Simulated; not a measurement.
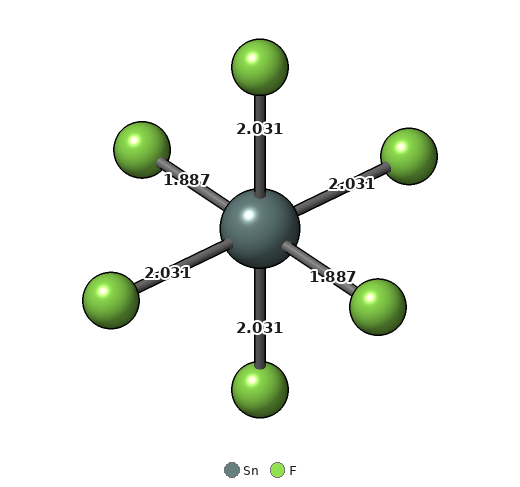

The surroundings of site Sn1 (at 0.000, 0.000, 0.000) in SnF₄ (I4/mmm, No. 139), with bond lengths in Å.

Source of the atomic positions: the geometry relaxed at fixed volume with DFT r2SCAN, scalar-relativistic, plane waves, PAW.

```
Sn F
1.0
     4.06212    0.00000    0.00000
     0.00000    4.06212    0.00000
     0.00000    0.00000    7.68601
Sn F
2 8
Cartesian
  0.0000 0.0000 0.0000
  2.0311 2.0311 3.8430
  0.0000 0.0000 1.8875
  2.0311 2.0311 1.9555
  0.0000 2.0311 0.0000
  2.0311 0.0000 0.0000
  2.0311 2.0311 5.7305
  0.0000 0.0000 5.7985
  2.0311 0.0000 3.8430
  0.0000 2.0311 3.8430
```

Bond valence s = exp((R0 − d)/b), R0 fitted to published crystal structures with b = 0.37 Å; R0 in Å: Sn2+–F 1.885; Sn4+–F 1.808.

Q: Which oxidation state of Sn do these bonds support?

A: With the Sn2+ parameters the computed sum is 2 × 0.995 + 4 × 0.674 = 4.69. With the Sn4+ parameters the computed sum is 2 × 0.808 + 4 × 0.547 = 3.80. The sum matches its own assumption best for Sn4+, which also balances the formula's charge.

Q: And over the whole structure?

A:
```json
{"site": "Sn1", "x, y, z": "0.000, 0.000, 0.000", "formal valence": "+4", "bond-valence sum": "3.91", "difference": "-0.09"}
{"site": "F1", "x, y, z": "0.000, 0.000, 0.246", "formal valence": "−1", "bond-valence sum": "0.85", "difference": "-0.15"}
{"site": "F2", "x, y, z": "0.000, 0.500, 0.000", "formal valence": "−1", "bond-valence sum": "1.10", "difference": "0.10"}
```

These sums include all anions within 5 Å. The global instability index (root mean square of the differences over all atoms) is 0.12 v.u.: moderate strain, common in real structures.

Cost: the r2SCAN fixed-volume relaxation behind this (5 atoms in its input) took 70 s of wall time on one thread of Arm Neoverse V1. The command was `dft run input.yaml --threads 1 --pin off --max-ram 2560MiB --backend cpu --events-out ev --progress --plain --runs-dir out`. The host was shared, so the time is rough. The program was a development build.
